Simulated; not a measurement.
One cell, run at 4 values of the k-point mesh.
System: Cs (C2/m, 1 atom in the cell).
Method: DFT, r2SCAN, PAW with the program's default frozen-core files, scalar-relativistic; cutoff 500 eV, Fermi–Dirac smearing of 0.08 eV.
ΔE is the free energy less its value at the densest setting, 13×13×13.
Dashed lines or grey bands mark the tolerance: 1 meV/atom and 0.1 GPa.
On logarithmic panels, open markers lie below the reference value and filled ones above.
Values: 3×3×3, 4×4×4, 7×7×7 and 13×13×13.

> How do the results converge (to 1 meV/atom and 0.1 GPa)?

The free energy at the last setting but one, 7×7×7, is still more than 1 meV/atom from the densest setting's value, so the scan doesn't show it converged. It is off by 69 meV/atom at 3×3×3, 28 meV/atom at 4×4×4 and 1.4 meV/atom at 7×7×7. The pressure is within 0.1 GPa of the densest setting's value at every setting shown, 3×3×3 included. The largest deviation is 0.06 GPa.

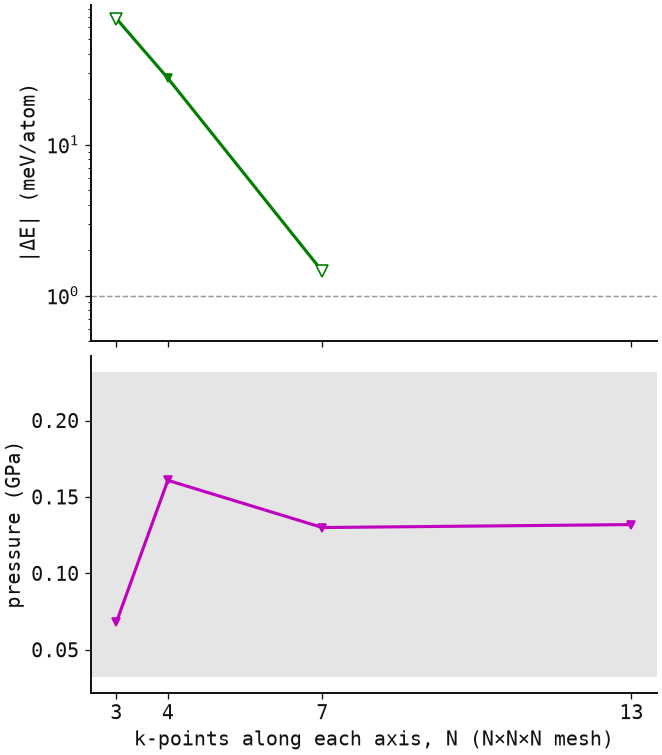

Time and hardware: 4 timed runs behind this took 4.9 to 70 s of wall time each, on one thread of Arm Neoverse V2. Launch command: `dft run input.yaml --threads 1 --pin off --max-ram 2048MiB --backend cpu --events-out ev --progress --plain --runs-dir out`. The hosts were shared, so the times are rough. The program was a development build.
